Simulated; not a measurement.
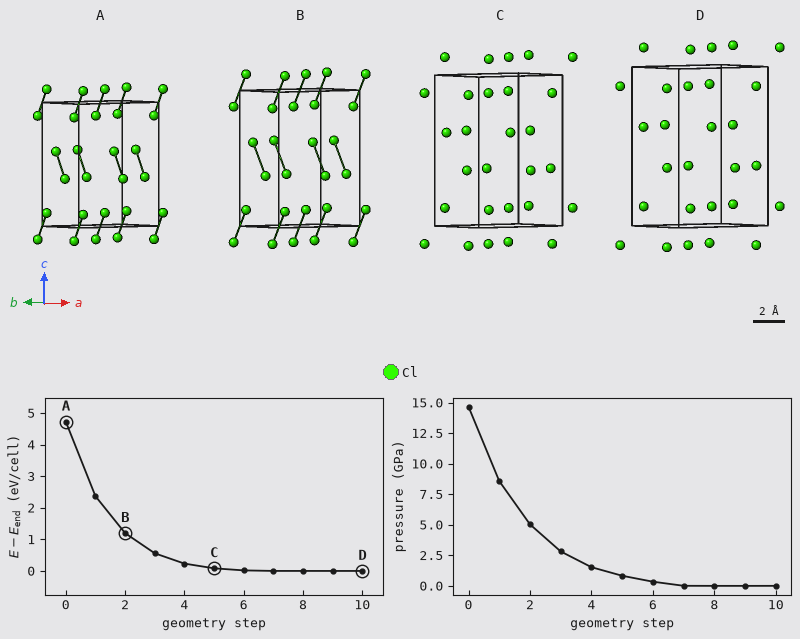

Frames of a relaxation of a crystal of Cl (a generated structure, set up in Cmce), marked on the history of the run. The picture is a ball-and-stick view of the conventional cell (2 times the calculation's cell), seen from a free direction. Lengths and directions refer to the drawn axes.

Method: DFT PBE+D3(BJ), scalar-relativistic, plane waves, PAW; settings changed.

Input
```yaml
crystal:
  lattice:
    - [3.2730018407, -2.0082064339, 0.0]
    - [3.2730018407, 2.0082064339, 0.0]
    - [0.0, 0.0, 8.1362411373]
  atoms:
    - { symbol: Cl, position: [0.123610237, 0.876389763, 0.1089217153] }
    - { symbol: Cl, position: [0.623610237, 0.376389763, 0.3910782847] }
    - { symbol: Cl, position: [0.876389763, 0.123610237, 0.8910782847] }
    - { symbol: Cl, position: [0.376389763, 0.623610237, 0.6089217153] }
basis:
  ecutwfc: 420
kpoints:
  mp_grid: { grid: [8, 8, 4] }
hamiltonian:
  xc: pbe
  dispersion: d3bj
scf:
  occupations: { method: gaussian, width: 5.0 }
  max_iter: 60
output:
  forces: true
  eigenvalues: true
  stress: true
relax:
  adjacent_minimum: "off"
  f_tol: 0.01
  max_steps: 60
  cell: { stress_tol: 0.1 }
```

Run as
```bash
dft run input.yaml --threads 1 --pin off --max-ram 2560MiB --backend cpu --events-out ev --progress --plain --runs-dir out
```

Q: Describe the path.

A: The run was cut off at its time limit before the program reported convergence, but its last step already meets the force threshold: the largest component is 0.0024 eV/Å against 0.01 eV/Å. The pressure is within 0.01 GPa of its target. The input was poor on purpose: a smearing of electronvolts. The largest moves relative to the cell, 0.68 Å, are those of Cl1, Cl2, Cl3 and Cl4. Cl1 goes roughly along −b. Cell: a 6.546 → 7.323 Å (+11.9 %), b 4.016 → 5.144 Å (+28.1 %), c 8.136 → 10.454 Å (+28.5 %). Volume +84.1 %. Near-neighbour distances that change, for instance: Cl1–Cl3 2.032 → 3.684 Å. Near contacts open: Cl1–Cl3 (2.03 → 3.68 Å), Cl2–Cl4 (2.03 → 3.68 Å). The space group stays Cmce (No. 64). The energy falls by 4.727 eV per cell of the calculation in 10 geometry steps. The largest force component goes from 4.5 to 0.0024 eV/Å. The pressure goes from 14.67 to 0.00 GPa. From step 0 to 2: Cl atoms move most (0.19 Å), volume +18.2 %, energy −3.530 eV per cell of the calculation. From step 2 to 5: Cl atoms move most (0.34 Å), volume +30.4 %, energy −1.114 eV per cell of the calculation. From step 5 to 10: Cl atoms move most (0.11 Å), volume +19.4 %, energy −83.1 meV per cell of the calculation.

| step | E − E(0), meV/atom | largest force component, eV/Å | pressure, GPa | volume, Å³/atom |
| --- | --- | --- | --- | --- |
| 0 | 0.00 | 4.4666 | 14.67 | 26.739 |
| 1 | -589.97 | 2.0348 | 8.57 | 29.100 |
| 2 | -882.46 | 0.8624 | 5.03 | 31.617 |
| 3 | -1042.06 | 0.3695 | 2.81 | 34.659 |
| 4 | -1123.59 | 0.1591 | 1.52 | 37.888 |
| 5 | -1160.95 | 0.0551 | 0.82 | 41.236 |
| 6 | -1177.38 | 0.0220 | 0.34 | 45.020 |
| 7 | -1181.57 | 0.0025 | 0.00 | 48.619 |
| 8 | -1181.62 | 0.0015 | 0.00 | 48.759 |
| 9 | -1181.72 | 0.0026 | 0.00 | 49.150 |
| 10 | -1181.74 | 0.0024 | 0.00 | 49.227 |

The run behind this (4 atoms in its input) was stopped at its time limit after 2.7 min of wall time on one thread of Intel Xeon Platinum 8488C (Sapphire Rapids), with a peak memory of 0.68 GiB. The host was shared, so the time is rough. The program was a development build.
